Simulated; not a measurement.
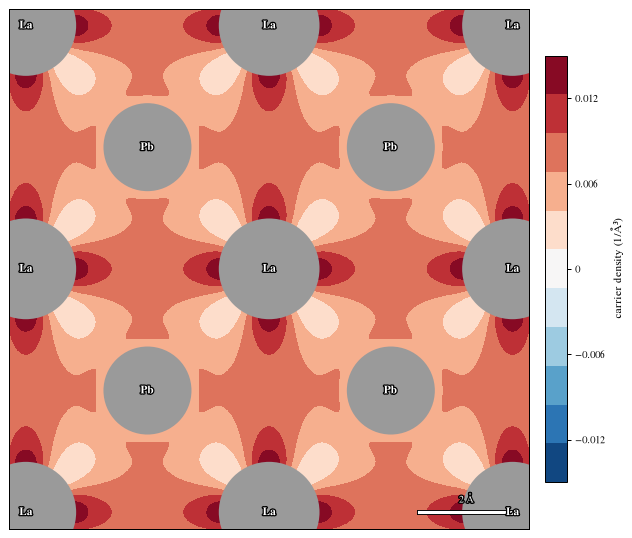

La₃Pb. Where the hole sits when 0.1 electron is taken from the 4-atom cell of the calculation (uniform compensating background, atoms fixed); the change of density for each carrier, counted positive where the carrier is: a map on the (010) plane of the conventional cell, with grey discs over the atomic cores. Cores are masked to 1.0 Å (La) and 0.9 Å (Pb).

Space group Pm-3m. The cell comes from a database of computed structures, not from a measurement.

Method: DFT PBE, scalar-relativistic, plane waves, PAW.

In a PAW calculation such maps are meaningful between the atoms, not at the nuclei.

Question: Describe the change of density.

Answer: The hole is spread through the whole cell, and no element is preferred much beyond its share of the volume, though the map shows lobes and thin regions outside the cores.
- Over the whole cell, outside the cores, it is densest at the edge of the masked core of La.
- The counter-flow of charge adds up to under 0.1 e for each carrier.
- These are shares of the net change, screening included; the states that take the carrier can be more concentrated.

Cost: two timed runs behind this (inputs of 4 atoms) took 23 s of wall time each, on one thread of Intel Xeon Platinum 8559C (Emerald Rapids). Launch command: `dft run input.yaml --threads 1 --pin off --max-ram 2560MiB --backend cpu --events-out ev --progress --plain --runs-dir out`. The hosts were shared, and the program was a development build.
